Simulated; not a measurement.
# B₂₄N₂₅ (cell with a defect): what the fields show

B₂₄N₂₅ (cell with a defect), 49 atoms, a = 8.34 Å, b = 8.70 Å, c = 8.70 Å, α = 120.00°, β = 90.00°, γ = 90.00°.

Spin-polarised.

These are results of DFT PBE, scalar-relativistic, plane waves, PAW, not measurements.

In a PAW calculation such maps are meaningful between the atoms, not at the nuclei.

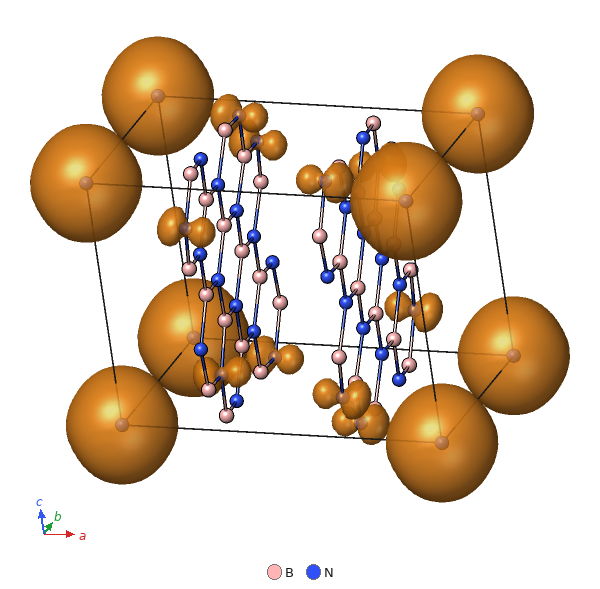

Figure 1. Isosurface of the magnetisation density (up minus down) at +0.015 e/Å³ (orange), seen slightly off an axis. Sticks mark near contacts.

> Which atoms carry the moments, and with what signs?

The largest spin moments sit on N: +2.5 μB in one cell of 49 atoms: a single local moment. The cell of the calculation (49 atoms) carries 3.0 μB of net spin moment.

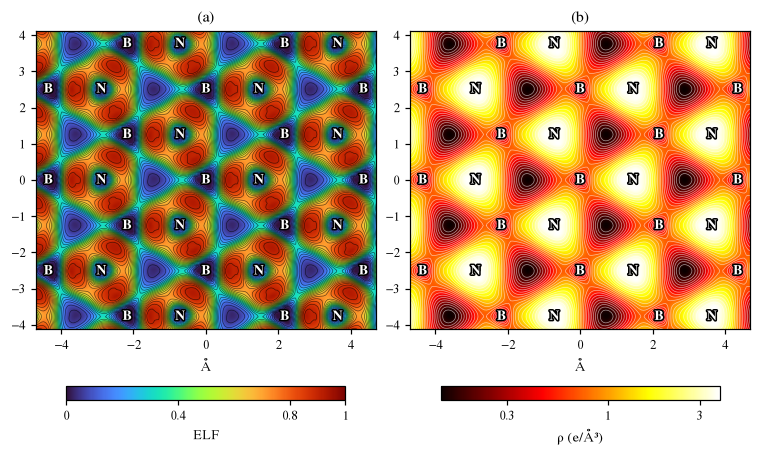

Figure 2. (a) ELF; (b) valence charge density (pseudo) on the (100) plane of the calculation cell.

> What does the map show?

The section cuts through B and N sites. B–N (1.45 Å): ρ at the midpoint is about 1.8 e/Å³; the ELF peaks at about 0.95 between the atoms, as expected for a polar covalent bond. Between the atoms the lowest density in this plane is 0.14 e/Å³.

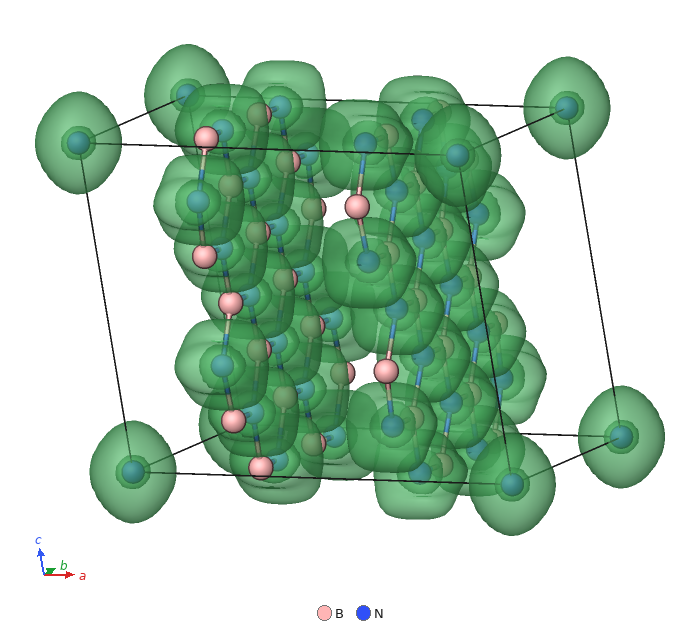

Figure 3. Isosurface of the electron localisation function at 0.7 (green), seen slightly off an axis. Core shells and regions of very low density are left out. Sticks mark near contacts.

> Identify the bonds, lone pairs and shells in this picture.

The surface consists of 24 regions on N in which the atom's valence shell and bonds are merged and one region wrapped around N (its valence shell), counted in one cell of 49 atoms. Any copies at cell faces, edges or corners count once.

> Metal or insulator at this level of theory?

It is gapped, with a Kohn–Sham gap of 2.2 eV on the k-point mesh, an upper bound to the gap of this method.

Timing: a run of the PBE relaxation behind this (49 atoms in its input) took 95 s of wall time on 4 threads of Arm Neoverse V1, with a peak memory of 2 GiB. The command was `dft run input.yaml --threads 4 --pin off --max-ram 6144MiB --backend cpu --events-out ev --progress --plain --runs-dir out`. The host was shared, so the time is rough. The program was a development build.
